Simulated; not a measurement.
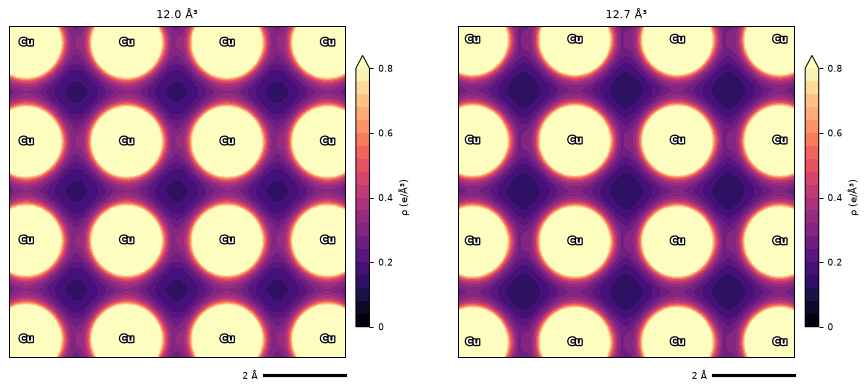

Cu. The valence charge density (pseudo) of cells scaled evenly to different volumes (given per atom above each panel), on the (11̄0) plane of each (indices in the axes of the cell below), at one length scale and on one colour scale.

A structure from a database of computed crystals, not necessarily the ambient phase.

Theory: Kohn-Sham DFT of a periodic cell, PBEsol, built-in PAW.

Core electrons are frozen (PAW), and the valence fields are smoothed inside the atomic spheres.

The largest cell:

```
Cu
1.0
     1.24236   -4.05437    0.00000
     1.24236    4.05437    0.00000
     0.00000    0.00000    2.52405
Cu
2
Direct
  0.86613 0.13387 0.75000
  0.13387 0.86613 0.25000
```

| volume (Å³/atom) | Cu–Cu contact in the plane (Å) | ρ at its midpoint (e/Å³) | pressure (GPa) | 
| --- | --- | --- | --- |
| 11.99 | 2.437 | 0.314 | −1.5 | 
| 12.23 | 2.453 | ? | ? | 
| 12.71 | 2.485 | 0.285 | −8.8 | 

What values belong in the row with question marks?

Over the known rows ln ρ falls by 2.02 per Å of Cu–Cu distance (the line through the two), which gives 0.304 e/Å³ at 2.453 Å; the calculation gives 0.304 e/Å³. For the pressure, a straight line in volume between the neighbouring rows gives −3.9 GPa; the calculation gives −4.3, lower because pressure rises ever faster on compression.

Time and hardware: 3 timed runs behind this (PBEsol single point; inputs of 2 atoms) took 5.5 to 6.8 s of wall time each, on one thread of Intel Xeon at 2.3 GHz. Launch command: `dft run input.yaml --threads 1 --pin off --max-ram 3584MiB --backend cpu --events-out ev --progress --plain --runs-dir out`. The hosts were shared with other jobs. The program was a development build.
